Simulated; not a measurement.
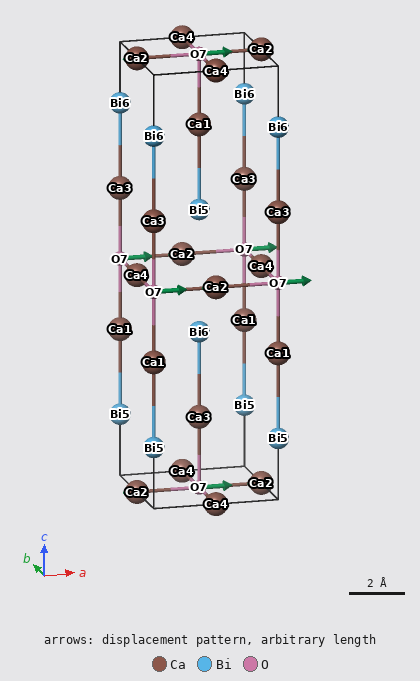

One vibrational mode of a crystal of Ca4Bi2O at the zone centre. Displacements are drawn as green arrows; their common scale and sign are arbitrary. The picture is a ball-and-stick view of the conventional cell (2 times the calculation's cell), seen slightly off an axis. Lengths and directions refer to the drawn axes. Only the shorter bonds are drawn.

Method: DFT PBE, scalar-relativistic, plane waves, PAW.

Input
```yaml
crystal:
  lattice:
    - [-2.3809545306, 2.3809545306, 8.3108240222]
    - [2.3809545306, -2.3809545306, 8.3108240222]
    - [2.3809545306, 2.3809545306, -8.3108240222]
  atoms:
    - { symbol: Ca, position: [0.3371781179, 0.3371781179, 0.0] }
    - { symbol: Ca, position: [0.5, 0.0, 0.5] }
    - { symbol: Ca, position: [0.6628218821, 0.6628218821, 0.0] }
    - { symbol: Ca, position: [0.0, 0.5, 0.5] }
    - { symbol: Bi, position: [0.1409575008, 0.1409575008, 0.0] }
    - { symbol: Bi, position: [0.8590424992, 0.8590424992, 0.0] }
    - { symbol: O, position: [0.5, 0.5, 0.0] }
basis:
  ecutwfc: 420
kpoints:
  mp_grid: { grid: [8, 8, 8] }
hamiltonian:
  xc: pbe
scf:
  occupations: { method: gaussian, width: 0.05 }
output:
  eigenvalues: true
phonons:
  method: fd
  supercell: [1, 1, 1]
  amplitude: 0.02
  eigenvectors: true
  dielectric: false
```

Command:
```bash
dft run input.yaml --threads 2 --pin off --max-ram 5120MiB --backend cpu --events-out ev --progress --plain --runs-dir out
```

Frequencies are those without the non-analytic (LO–TO) term.

**Give the symmetry, activity and frequency of this mode.**

This is the E_u mode (doubly degenerate; one member of the set is drawn) at 36.2 meV, the highest optical level, infrared-active by symmetry. The Ca (4e) and Bi atoms hardly move; it stretches short Ca–O bonds (2.38 Å); the kinetic energy is shared as O 91 %, Ca 9 %.

Timing: the PBE phonon run behind this took 2.9 min (wall time) on 2 threads of Intel Xeon 6975P-C (Granite Rapids), with a peak memory of 1.4 GiB. The host was shared, so the time is rough. The program was a development build.
